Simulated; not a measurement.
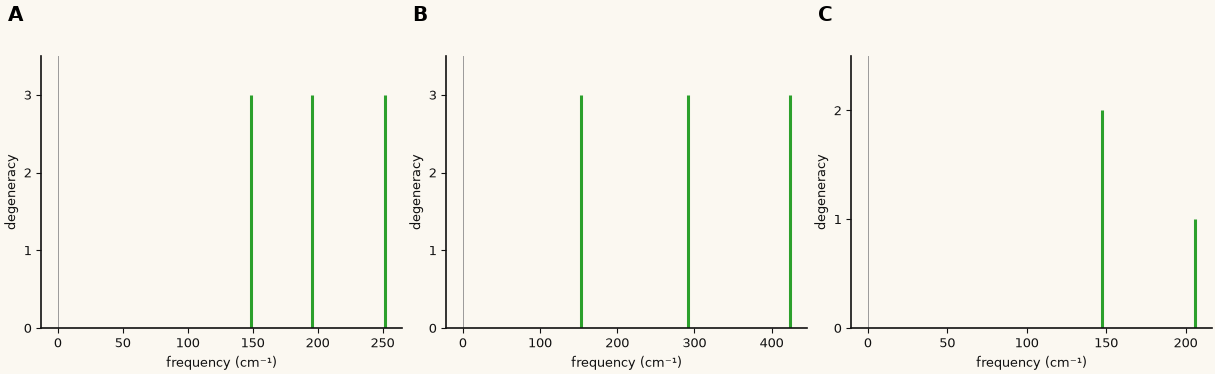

Each panel shows the zone-centre optical phonon frequencies (the three acoustic modes are left out) for one of these solids: Cu₃Pt, Pm-3m (No. 221), 12.1 Å³/atom; LiZn, Fd-3m (No. 227), 13.6 Å³/atom; NbRh, P4/mmm (No. 123), 15.7 Å³/atom.

How it was computed, with an electronic-structure code: harmonic phonon frequencies at the zone centre with atoms at rest in the given cell, without the long-range term of polar modes, the three translations left out, imaginary frequencies are negative; plane waves with PAW datasets, Γ-centred k mesh. Level: PBEsol, no spin polarisation.

**Which panel belongs to which solid?**

A is Cu₃Pt (modes from 148.4 to 252.1 cm⁻¹); B is LiZn (modes from 153.4 to 424.2 cm⁻¹); C is NbRh (modes from 147.3 to 206.1 cm⁻¹).

For Cu₃Pt, limits of the calculation: metal sensitive to the k mesh.

For LiZn, limits of the calculation: metal sensitive to the k mesh.

For NbRh, limits of the calculation: metal sensitive to the k mesh.

Time and hardware: 3 timed runs behind this (PBEsol phonon) took 59 s to 5.3 min of wall time each, on one thread of Arm Neoverse V1 or Arm Neoverse V2. The hosts were shared, so the times are rough. The program was a development build.
